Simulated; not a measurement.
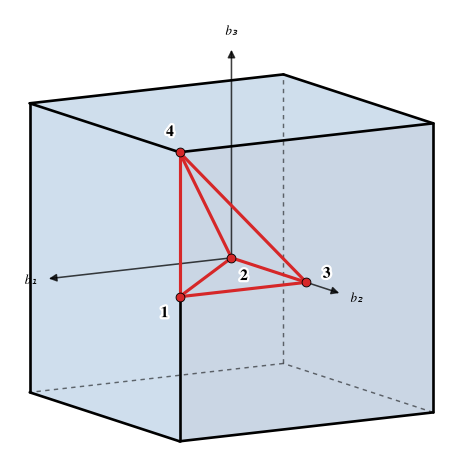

For CaCd, the geometry relaxed with DFT PBE, scalar-relativistic, plane waves, PAW: the first Brillouin zone of a simple cubic lattice (cP; extended symbol cP2) is drawn with its special points numbered. Geometry calculated from the standardised cell; symmetry tolerance 0.002 Å.

a = 3.848 Å, b = 3.848 Å, c = 3.848 Å, α = 90.00°, β = 90.00°, γ = 90.00°.

Labels and path follow the convention of Hinuma et al. (2017), as computed by seekpath; the arrows show the directions of the reciprocal primitive vectors b₁, b₂, b₃, in which coordinates are given.

> Which special point is each number?

```tsv
no.	label	coordinates
1	M	(1/2, 1/2, 0)
2	Γ	(0, 0, 0)
3	X	(0, 1/2, 0)
4	R	(1/2, 1/2, 1/2)
```

A run of the PBE cell relaxation behind this (2 atoms in its input) took 22 s on one thread of Arm Neoverse V1. The host was shared, and the program was a development build.
